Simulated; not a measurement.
**Li: molecular dynamics (part 4 of 4)**

Li (P6₃/mmc, 18 atoms in the cell); DFT PBE+D3(BJ), scalar-relativistic, plane waves, PAW, no spin polarisation; cutoff 420 eV, 3×3×3 k-mesh, Fermi–Dirac smearing of 0.05 eV. The structure derives from an entry of the Crystallography Open Database. Some settings of this run were made unusual or wrong on purpose.

Geometry of the input (Å; fractional positions):
```
0.0000  5.4063  5.1099
-4.6820  -2.7032  5.1099
4.6820  -2.7032  5.1099
Li 0.3056  0.6389  0.3056
Li 0.6389  0.6389  0.9722
Li 0.3056  0.3056  0.6389
Li 0.3056  0.9722  0.9722
Li 0.6389  0.3056  0.3056
Li 0.9722  0.6389  0.6389
Li 0.9722  0.3056  0.9722
Li 0.6389  0.9722  0.6389
Li 0.9722  0.9722  0.3056
Li 0.3611  0.6944  0.6944
Li 0.6944  0.6944  0.3611
Li 0.3611  0.3611  0.0278
Li 0.3611  0.0278  0.3611
Li 0.6944  0.3611  0.6944
Li 0.0278  0.6944  0.0278
Li 0.0278  0.3611  0.3611
Li 0.6944  0.0278  0.0278
Li 0.0278  0.0278  0.6944
```

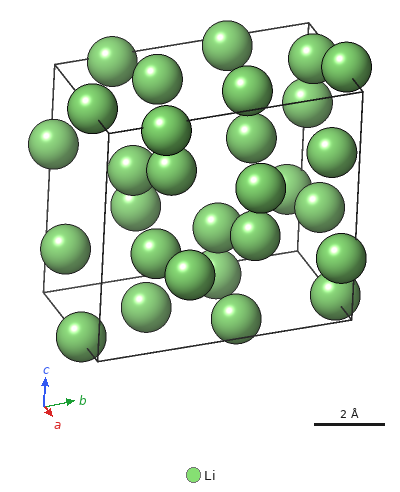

**Figure 1.** The geometry at step 30 of the log (spheres-only view of the cell of the calculation, seen slightly off an axis).

Trajectory as extended XYZ, continued
```
18
Lattice="0.0000 5.4063 5.1099 -4.6820 -2.7032 5.1099 4.6820 -2.7032 5.1099" Properties=species:S:1:pos:R:3:forces:R:3 step=30 time_fs=180.0 energy=-3686.64385 temperature=361.6 pressure_GPa=-1.47
Li   -1.4786   -0.4504    6.3242   -0.0146  -0.2950  -0.1603
Li    1.6877   -0.6578   11.5807    0.0456   0.0767  -0.1802
Li    1.4737   -0.6589    5.8232    0.0806  -0.0811   0.3463
Li    0.0796   -3.2189   11.5563   -0.1270  -0.0625  -0.4423
Li    0.1398    1.9311    6.4692   -0.0258   0.1368  -0.3843
Li    0.0616    1.8022   11.3370    0.0102   0.2556  -0.0714
Li    3.4134    2.0340   11.0901   -0.2790   0.0517   0.2488
Li   -1.5360   -0.7588   11.5743   -0.0511   0.1085  -0.1132
Li   -3.1219    2.0922   11.3749    0.2051  -0.0288  -0.1107
Li   -0.1024   -1.4534    9.1759    0.0490   0.0053  -0.3152
Li   -1.5248    1.0948    8.7700   -0.0492   0.0092   0.2582
Li   -1.5927    1.1369    3.4763   -0.0279  -0.0304   0.1177
Li    1.4222    1.1479    3.3622    0.1819  -0.0593   0.4884
Li    1.6987    1.0321    8.7370   -0.1279   0.0091   0.1745
Li   -3.1997   -1.3765    3.6570    0.0762  -0.1401   0.1662
Li   -0.0924   -1.6782    3.5313   -0.0118   0.0673   0.0938
Li    0.1192    3.7931    3.7220    0.0516   0.0694   0.0300
Li    3.1591   -1.4555    3.7327    0.0141  -0.0923  -0.1463
```

What the run reported

| quantity | value |
| --- | --- |
| outcome | finished |
| mean temperature over the second half | 298 K |
| trajectory | 30 steps, 180 fs |
| ensemble | nvt_langevin |
| temperature in the input | 450.0 K |
| time step | 6.0 fs |
| space group of the start (tolerance 0.01 Å) | P6₃/mmc (194) |
| electrons treated | 54 |
| potential energy (free energy of the electrons) (last step) | −3686.6439 eV |
| Fermi energy (last step) | 0.936 eV |
| pressure (without the kinetic term) (last step) | −1.70 GPa |
| largest force (length of the vector) (last step) | 0.525 eV/Å |
| hardware | 4 threads of an x86-64 CPU, shared host |
| wall time | 69 s (CPU time 4.3 min) |
| peak memory | 0.87 GiB |

Diagnosis

Some settings of this run were drawn to be unusual or wrong. It finished; results that depend on the unusual settings are not reference values. The program warns: the SCF threshold is looser than advised for the printed stress. So short a trajectory is not equilibrated. The logged temperature at the start can lie below the typed one, since it is counted over all degrees of freedom. The mean temperature stays far from the 450 K of the thermostat over the second half: the run isn't equilibrated.
